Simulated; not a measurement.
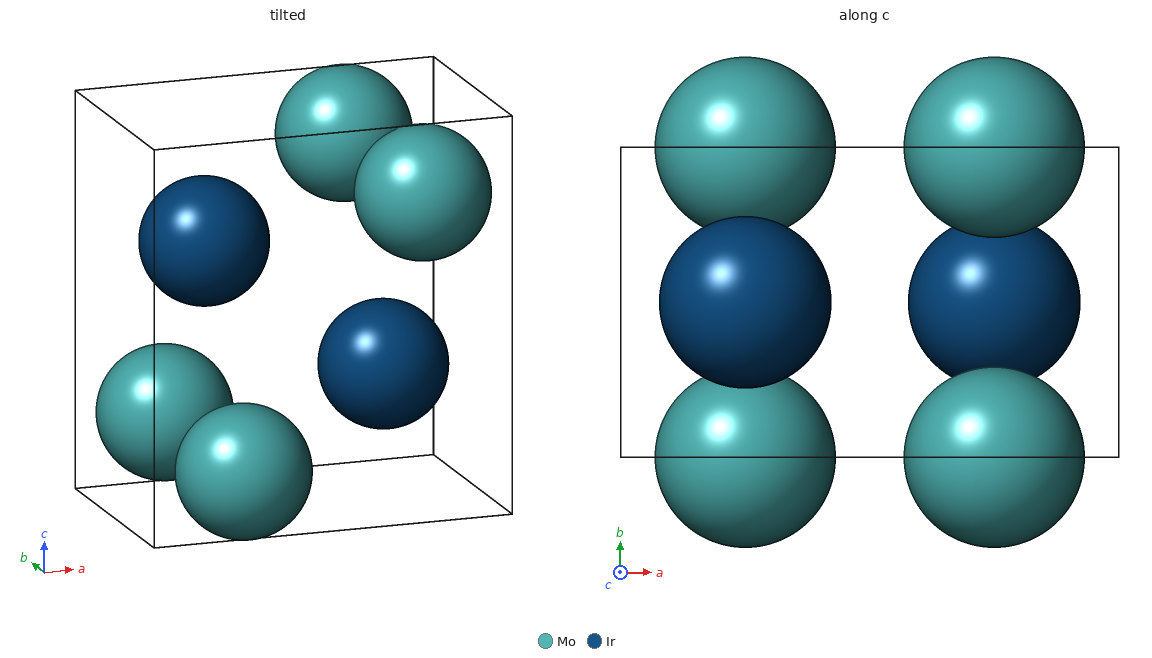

The figure gives a spheres-only picture of the atoms, viewed slightly off an axis and along the c axis. The frame is the conventional unit cell; atoms at its boundary are shown with their periodic copies.

MoIr, space group Pmma (No. 51), a = 4.456 Å, b = 2.773 Å, c = 4.843 Å, α = 90.00°, β = 90.00°, γ = 90.00°. It goes back to a structure as deposited in the Crystallography Open Database. Earlier steps of the study may have refined or changed the cell and positions. It was the input of a calculation with the program.

This one geometry was computed with an electronic-structure code (DFT, plane waves, PAW) at four levels of theory: r2SCAN, LDA, PBE and PBE with spin-orbit coupling.

Which level gives the highest pressure at this volume, and what does that say about its equilibrium volume?

Highest: PBE (0.0 GPa) and PBE with spin-orbit coupling (0.1 GPa), which points to the largest equilibrium volume. Lowest, with the smallest volume: LDA (-14.7 GPa). Levels within 0.5 GPa of each other can't be told apart.

How does the band gap change with the level of theory?

All levels give a metal.

Collect the results in a table.

| level | cutoff (eV) | k-mesh of the run's cell | gap (eV) | pressure (GPa) |
| --- | --- | --- | --- | --- |
| r2SCAN | 500 | 10×16×10 | metal | -5.1 |
| LDA | 420 | 10×16×10 | metal | -14.7 |
| PBE | 420 | 10×16×10 | metal | 0.0 |
| PBE with spin-orbit coupling | 420 | 10×16×10 | metal | 0.1 |

Gaps are taken on the k-mesh, the band path or extra points of each run.

Wall-clock times with 4 atoms in the input: LDA single point, 1.9 min; r2SCAN single point, 3.7 min; PBE single point, 5.8 min; PBE single point with spin-orbit coupling, 6.8 min. They ran on one thread of Intel Xeon at 2.5 GHz (Skylake/Cascade Lake), where recorded. This isn't a like-for-like benchmark. Some hosts were shared, and the program was a development build.
